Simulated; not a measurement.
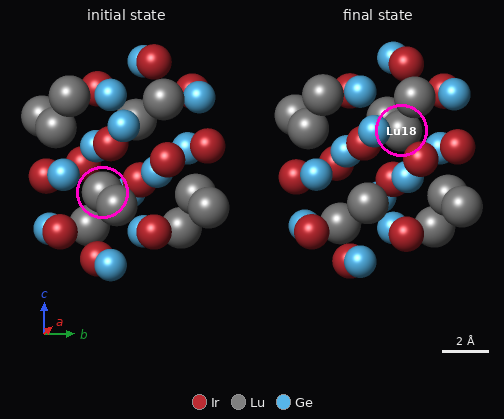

The two relaxed end points of a path for a defect cell of composition Lu7Ge8Ir8 with a Lu vacancy (23 atoms in the cell). The picture is a spheres-only view of the atoms within 5.3 Å of the middle of the path, seen from a free direction. The moving atom is ringed, with any periodic copies.

Method: DFT, PAW plane waves, PBEsol.

Run with plane-wave cutoff 420 eV; k-point mesh 2 × 2 × 2; Fermi-Dirac smearing 0.1 eV; 3 movable images; climbing image; force threshold 0.05 eV/Å; iteration limit 40.

Start:
```
CELL_PARAMETERS angstrom
6.62673 0.00000 0.00000
0.00000 8.33475 0.00000
0.00000 0.00000 7.48272
ATOMIC_POSITIONS crystal
Ir 0.33408 0.12749 0.44271
Ir 0.16742 0.37576 0.94238
Ir 0.85226 0.13359 0.05906
Ir 0.66485 0.37576 0.55565
Lu 0.97734 0.11989 0.68104
Lu 0.51303 0.37576 0.18764
Lu 0.48779 0.12350 0.81646
Lu 0.00907 0.37574 0.31243
Ge 0.22534 0.11882 0.11880
Ge 0.28686 0.37575 0.61837
Ge 0.69609 0.11119 0.36391
Ge 0.79038 0.37574 0.87641
Ir 0.33411 0.62401 0.44271
Ir 0.15533 0.87576 0.93483
Ir 0.85227 0.61792 0.05905
Ir 0.66427 0.87575 0.56848
Lu 0.97734 0.63160 0.68105
Lu 0.48779 0.62799 0.81648
Lu 0.01269 0.87576 0.30636
Ge 0.22533 0.63269 0.11881
Ge 0.28872 0.87575 0.61676
Ge 0.69611 0.64031 0.36390
Ge 0.77874 0.87575 0.90988
```

End:
```xyz
23
Lattice="6.6267 0.0000 0.0000 0.0000 8.3347 0.0000 0.0000 0.0000 7.4827" Properties=species:S:1:pos:R:3 pbc="T T T"
Ir    2.2133    1.0475    3.3141
Ir    0.9704    3.0657    7.0296
Ir    5.5089    1.0475    0.4193
Ir    4.4041    3.1163    4.1581
Lu    6.5572    1.0474    5.1326
Lu    3.3858    3.1508    1.3612
Lu    3.2183    1.0475    6.0683
Lu    0.1423    3.1803    2.3760
Ge    1.3809    1.0475    0.9141
Ge    2.0060    3.2520    4.7493
Ge    4.7173    1.0475    2.8425
Ge    5.1245    3.1894    6.5818
Ir    2.2173    5.2148    3.2184
Ir    0.9705    7.3641    7.0296
Ir    5.5885    5.2149    0.4762
Ir    4.4043    7.3135    4.1581
Lu    6.5354    5.2149    5.1793
Lu    3.3857    7.2790    1.3614
Lu    0.1423    7.2495    2.3760
Ge    1.4569    5.2149    0.6631
Ge    2.0061    7.1777    4.7492
Ge    4.7052    5.2149    2.8562
Ge    5.1245    7.2404    6.5820
```

> What barrier does the band find between them, and by what path?

The two ends have the same energy, and the highest point, image 2, lies 2.38 eV above the start. It is a vacancy jump: a nearby atom moves into the empty site and leaves its own site empty. A Lu atom travels furthest, 3.42 Å from end to end, along [0 2 3], on a straight line. At the highest image its nearest neighbour (Ge) is 2.59 Å away, against 2.85 Å at the start, and the surrounding atoms stand up to 0.42 Å off the mean of their end positions. The band is converged.

Energies of the converged images:

```csv
image,path (Å),E (eV)
0,0.00,0.000
1,0.99,0.985
2,1.98,2.376
3,2.97,0.986
4,3.96,0.000
```

The geometry at the top of the path:

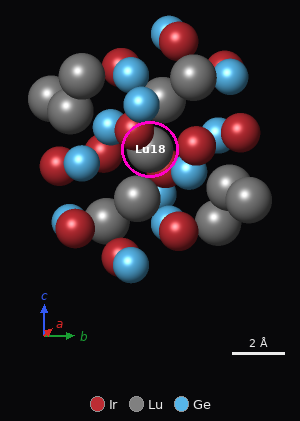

Limits of the set-up: the k-point mesh is coarse for a cell with partly filled bands; the periodic images lie only 6.6 Å apart, so the values are limited by the cell's size.

Time and hardware: the run behind this (23 atoms in its input) took 15 min (wall time) on 4 threads of Arm Neoverse V1, with a peak memory of 3.7 GiB. Command: `dft run input.yaml --threads 4 --pin off --max-ram 8192MiB --backend cpu --events-out ev --progress --plain --runs-dir out`. The host was shared with other jobs. The program was a development build.
